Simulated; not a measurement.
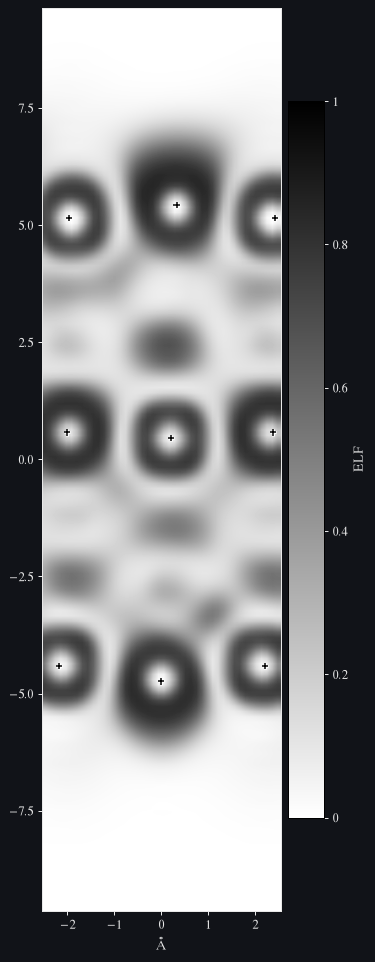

The ELF on a plane through atoms (crosses mark nuclei in the plane).

Method: DFT r2SCAN, scalar-relativistic, plane waves, PAW.

Candidates:
A. TaN (slab), a = 4.40 Å, b = 5.38 Å, c = 25.81 Å, α = 90.00°, β = 90.00°, γ = 114.09°. 
B. Ge, a = 5.20 Å, b = 5.72 Å, c = 10.10 Å, α = 90.00°, β = 90.00°, γ = 90.00°. Space group Fmmm; a cell that goes back to a database of computed crystals (as listed there, or changed since), not necessarily the ambient phase.

Question: Which system is this?

Answer: Candidate A: TaN on the (010) plane of the calculation cell, a cut from vacuum to vacuum, which holds Ta and N. Ta–N (2.12 Å): the ELF peaks at about 0.80 in the valence shell of N, 0.6 Å from its nucleus, and is about 0.20 at the midpoint (no localised pair shows between them).

Wall times: r2SCAN single point (8 atoms), 66 s on 2 threads; r2SCAN relaxation (24 atoms), 41 min on 4 threads. They ran on Intel Xeon Platinum 8375C (Ice Lake). This isn't a like-for-like benchmark. The hosts were shared, and the program was a development build.
